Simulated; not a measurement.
InP, space group Fm-3m (No. 225), a = 5.729 Å, b = 5.729 Å, c = 5.729 Å, α = 90.00°, β = 90.00°, γ = 90.00°

| site | Wyckoff | x | y | z |
| --- | --- | --- | --- | --- |
| In | 4a | 0.0000 | 0.0000 | 0.0000 |
| P | 4b | 0.5000 | 0.0000 | 0.0000 |

Source: a calculation's input that goes back to an entry of the Crystallography Open Database (an earlier step may have relaxed or displaced it).

### Describe the coordination of In.

InP6: an essentially ideal octahedron (coordination number 6, S = 0.00; next best trigonal prism, S = 16.7). Bonds: 6 × In–P 2.86 Å. The next neighbour, not counted, lies at 4.05 Å.

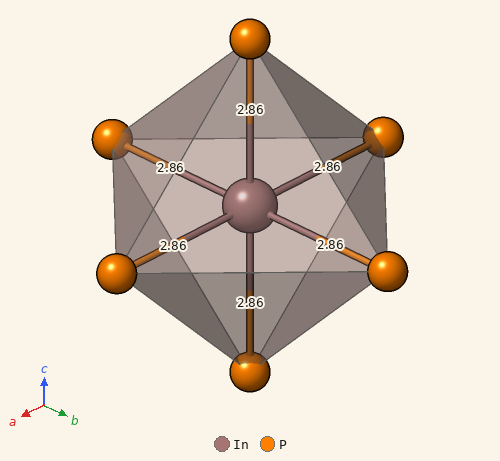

The polyhedron about In. Shape measures S are computed against regular polyhedra or, for capped shapes, the nearer of the equal-edge and equal-bond forms.

The PBEsol single point behind this (2 atoms in its input) needed 1.1 s on 4 threads (processor not recorded). The program was a development build.
